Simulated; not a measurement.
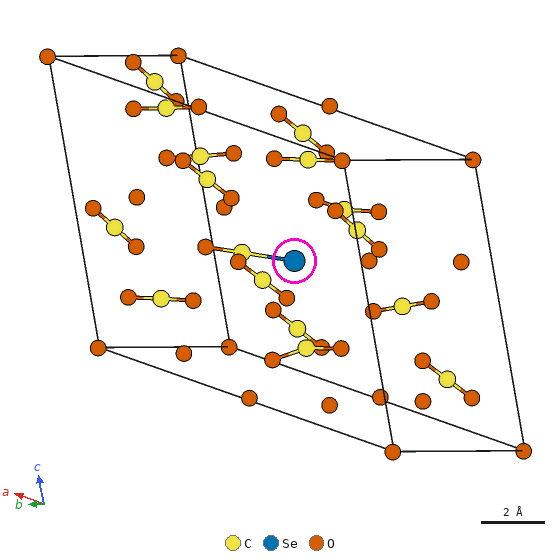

The crystal in a ball-and-stick representation, seen from a general direction. The parallelepiped is the supercell. The host is CO$_{2}$, in a cell of 48 sites, and the cell carries a charge of -1. A ring marks the defect's site.

> Which defect is modelled here, and what are its neighbours?

Selenium on an oxygen site (a substitutional impurity). It is bonded to one C at about 1.7 Å.

Results below were computed with DFT PBE+D3(BJ), scalar-relativistic, plane waves, PAW; the settings were 420 eV cutoff, k-grid 2×2×2, Gaussian smearing of 0.01 eV, collinear spins.

> Does the calculation give a net moment?

Yes, 1.0 μB in the cell.

The atoms were relaxed in the host's cell with DFT PBE+D3(BJ), scalar-relativistic, plane waves, PAW.

Run time: the PBE+D3(BJ) relaxation behind this (48 atoms in its input) took 29 min on 4 threads of Arm Neoverse V1, with a peak memory of 3.5 GiB. The machine was shared, and the program was a development build.
